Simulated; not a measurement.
One cell, run at 8 values of the k-point mesh.
ZnCu2 (P-3m1, 3 atoms in the cell); the program, DFT r2SCAN, scalar-relativistic, plane waves, PAW; cutoff 500 eV, Gaussian smearing of 0.1 eV.
ΔE is the free energy less its value at the densest setting, 21×21×8.
Dashed lines or grey bands mark the tolerance: 1 meV/atom and 0.1 GPa.
On logarithmic panels, open markers lie below the reference value and filled ones above.
Values: 3×3×1, 6×6×2, 9×9×4, 12×12×4, 15×15×6, 18×18×6, 18×18×8 and 21×21×8.

How do the results converge (to 1 meV/atom and 0.1 GPa)?

The free energy is within 1 meV/atom of the densest setting's value from 18×18×6 on. It is off by 56 meV/atom at 3×3×1, 11 meV/atom at 9×9×4 and 2.6 meV/atom at 15×15×6. The pressure is within 0.1 GPa of the densest setting's value from 15×15×6 on. The agreement at 9×9×4 is by chance. It is −0.06 GPa at 3×3×1, 0.69 GPa at 6×6×2, 0.14 GPa at 9×9×4, 0.30 GPa at 12×12×4 and 0.18 GPa at 21×21×8. The system is metallic at this level.

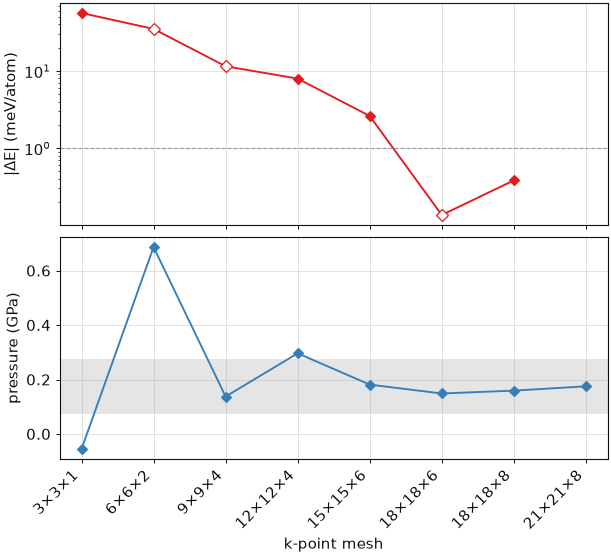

Cost: 8 timed runs behind this (r2SCAN single point; inputs of 3 atoms) took 1.6 to 23 s of wall time each (median 9.2 s), on 2 threads (processor not recorded). The program was a development build.
